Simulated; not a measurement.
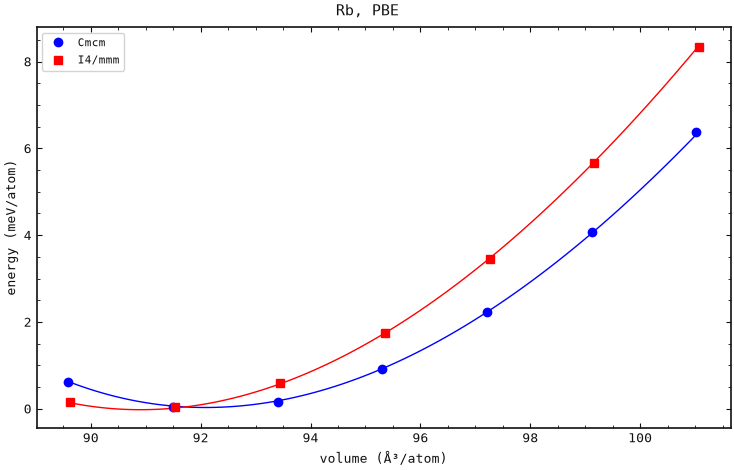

Computed with an electronic-structure code: plane-wave DFT, no spin polarisation; energies at scaled volumes of the given cell, shape and fractions fixed, counted from the fit's minimum, third-order Birch-Murnaghan fit. Level: PBE.

- occupations: Fermi–Dirac
- smearing width: 0.05 eV
- potentials: built-in PAW
- wave cutoff: 420 eV
- density cutoff: 1680 eV

Energy against volume, with one curve for each structure, for Rb. Each energy curve has its own zero, so the curves don't rank the structures.

Settings that differ: Cmcm: k mesh 6×6×3; I4/mmm: k mesh 7×7×7.

The fitted equilibrium volumes, smallest first, are I4/mmm 90.900, Cmcm 92.091 Å³/atom. The fitted bulk moduli, smallest first, are Cmcm 2.7, I4/mmm 2.8 GPa.

Caveats: the atomic fractions, and in a volume scan the shape, are frozen while scaling, which makes layered, chain and framework solids too stiff.

Of two timed runs behind this (PBE equation of state), the shorter needed 12 s of wall time and the longer 14 s, on 1 to 2 threads of Arm Neoverse V1 or Intel Xeon at 2.3 GHz. The hosts were shared, and the program was a development build.
